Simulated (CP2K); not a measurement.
# LiH: 6 runs along one coordinate

System: LiH (Fm-3m, 2 atoms in the cell).
Method: Kohn-Sham DFT of a periodic cell, PBEsol, GTH-PBE with UZH-DZVP basis, no spin polarisation (CP2K 2026.2).

The 6 runs differ only in the geometry, by an even scaling of the cell at fixed fractional positions. The structure derives from an entry of the Crystallography Open Database.

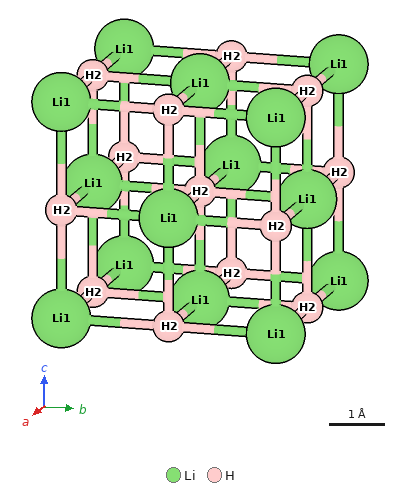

Figure 1. The structure of run 4 (ball-and-stick view of the cell 4 times as large as that of the calculation, set on its symmetry axes, seen slightly off an axis; atoms are numbered from 1 in the order of the input). An atom can appear more than once, as a periodic image.

## Input of run 4
```
&GLOBAL
  PROJECT lih_eos
  RUN_TYPE ENERGY_FORCE
  PRINT_LEVEL LOW
&END GLOBAL
&FORCE_EVAL
  METHOD QS
  STRESS_TENSOR ANALYTICAL
  &DFT
    BASIS_SET_FILE_NAME BASIS_MOLOPT_UZH
    POTENTIAL_FILE_NAME POTENTIAL_UZH
    WFN_RESTART_FILE_NAME previous-RESTART.kp
    &MGRID
      CUTOFF 550
      REL_CUTOFF 60
      NGRIDS 4
    &END MGRID
    &QS
      METHOD GPW
      EPS_DEFAULT 1.0E-9
    &END QS
    &KPOINTS
      SCHEME MONKHORST-PACK 11 11 11
      GAMMA_CENTERED T
      SYMMETRY T
      SYMMETRY_BACKEND SPGLIB
    &END KPOINTS
    &SCF
      SCF_GUESS RESTART
      EPS_SCF 1.0E-6
      MAX_SCF 100
      ADDED_MOS 9
      CHOLESKY OFF
      EPS_EIGVAL 1.0E-7
      &DIAGONALIZATION ON
        ALGORITHM STANDARD
      &END DIAGONALIZATION
      &MIXING ON
        METHOD BROYDEN_MIXING
        ALPHA 0.4
        BETA 1.5
        NBUFFER 8
      &END MIXING
      &SMEAR ON
        METHOD FERMI_DIRAC
        ELECTRONIC_TEMPERATURE [K] 300.557
      &END SMEAR
    &END SCF
    &XC
      &XC_FUNCTIONAL
        &GGA_X_PBE_SOL
        &END GGA_X_PBE_SOL
        &GGA_C_PBE_SOL
        &END GGA_C_PBE_SOL
      &END XC_FUNCTIONAL
    &END XC
    &PRINT
      &KPOINTS ON
      &END KPOINTS
      &MULLIKEN ON
      &END MULLIKEN
      &MO ON
        ENERGIES T
        OCCUPATION_NUMBERS T
        &EACH
          QS_SCF 0
        &END EACH
        ADD_LAST NUMERIC
      &END MO
    &END PRINT
  &END DFT
  &SUBSYS
    &CELL
      A 2.8994755223 0.0000000000 0.0000000000
      B 1.4497377612 2.5110194599 0.0000000000
      C 1.4497377612 0.8370064866 2.3674118504
      PERIODIC XYZ
    &END CELL
    &COORD
      SCALED
      Li  0.0000000000 0.0000000000 0.0000000000
      H   0.5000000000 0.5000000000 0.5000000000
    &END COORD
    &KIND Li
      BASIS_SET DZVP-MOLOPT-PBE-GTH-q3
      POTENTIAL GTH-PBE-q3
    &END KIND
    &KIND H
      BASIS_SET DZVP-MOLOPT-PBE-GTH-q1
      POTENTIAL GTH-PBE-q1
    &END KIND
    &PRINT
      &ATOMIC_COORDINATES ON
      &END ATOMIC_COORDINATES
      &CELL ON
      &END CELL
    &END PRINT
  &END SUBSYS
  &PRINT
    &FORCES ON
    &END FORCES
    &STRESS_TENSOR ON
    &END STRESS_TENSOR
  &END PRINT
&END FORCE_EVAL
```

Command:
```bash
OMP_NUM_THREADS=2 cp2k.psmp -i lih_eos.inp -o lih_eos.out
```

Run 2 differs from it as follows:
```diff
-      A 2.8994755223 0.0000000000 0.0000000000
-      B 1.4497377612 2.5110194599 0.0000000000
-      C 1.4497377612 0.8370064866 2.3674118504
+      A 2.8414703839 0.0000000000 0.0000000000
+      B 1.4207351919 2.4607855365 0.0000000000
+      C 1.4207351919 0.8202618455 2.3200508532
```

## Results, with one run withheld

| run | volume per atom (Å³) | free energy per atom, from the lowest run given (meV) | pressure (GPa) | gap on the mesh (eV) |
| --- | --- | --- | --- | --- |
| 1 | 7.942 | 0.00 | 0.49 | 3.14 |
| 2 | 8.111 | ? | ? | ? |
| 3 | 8.280 | 0.62 | −1.03 | 3.17 |
| 4 | 8.618 | 4.16 | −2.30 | 3.19 |
| 5 | 8.787 | 6.88 | −2.85 | 3.20 |
| 6 | 8.956 | 10.14 | −3.36 | 3.21 |

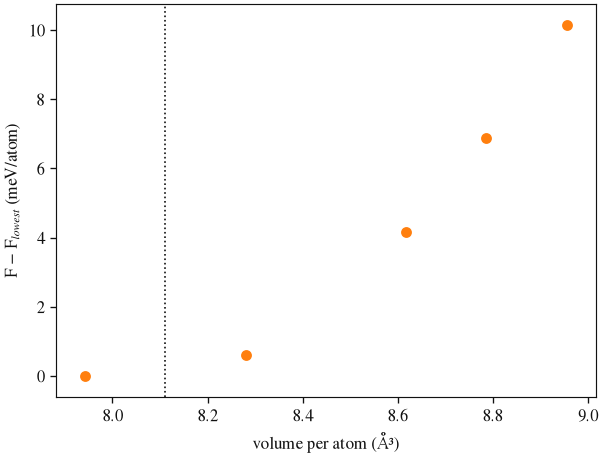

Figure 2. Free energy per atom of the runs given; the dotted line marks run 2.

Estimate the energy of run 2 from the others.

A cubic polynomial in V^(−2/3) (the Birch–Murnaghan form), fitted to the 5 runs given, misses them by under 0.01 meV per atom. With x = V^(−2/3) − 0.24003 Å⁻², it reads F = 2.6686 − 627.08 x + 35179 x² − 39728 x³ (meV per atom). At run 2 it gives −0.09 meV per atom, and the run itself gives −0.09. The slope of the fit gives a pressure −dF/dV of −0.30 GPa there, and the run prints −0.30 GPa. The fit has its minimum at 8.044 Å³ per atom, where V d²F/dV² gives 37.5 GPa: the bulk modulus at this level, since symmetry fixes the shape and the positions. The gap on the mesh goes, without turning, from 3.14 eV in run 1 to 3.21 eV in run 6; run 2 has 3.16 eV. These are gaps of this functional on this mesh, which can miss the band edges; they aren't the measured gap.

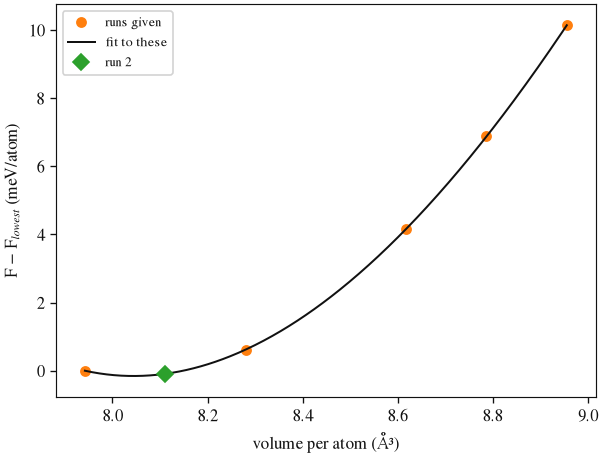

Figure 3. The fit and the withheld run.

## Some lines of the output (run 2)
```
[...]
 MO| Band gap:            0.288557 a.u.          7.852029 eV
 MO| Band gap:            0.305902 a.u.          8.324014 eV
 MO| Band gap:            0.319101 a.u.          8.683172 eV
 MO| Band gap:            0.297250 a.u.          8.088572 eV
 MO| Band gap:            0.224824 a.u.          6.117765 eV
 MO| Band gap:            0.146772 a.u.          3.993880 eV
 MO| Band gap:            0.116000 a.u.          3.156531 eV
 MO| Band gap:            0.169891 a.u.          4.622963 eV
 MO| Band gap:            0.238526 a.u.          6.490616 eV
 MO| Band gap:            0.264563 a.u.          7.199117 eV
 MO| Band gap:            0.274306 a.u.          7.464248 eV
 MO| Band gap:            0.336729 a.u.          9.162862 eV
 MO| Band gap:            0.365819 a.u.          9.954446 eV
 MO| Band gap:            0.368852 a.u.         10.036972 eV
```

Time and hardware: 6 timed runs behind this (PBEsol single point; inputs of 2 atoms) took 25 to 28 s of wall time each (median 26 s), on 2 threads of Arm Neoverse V1. The hosts were shared with other jobs, which can slow a run.
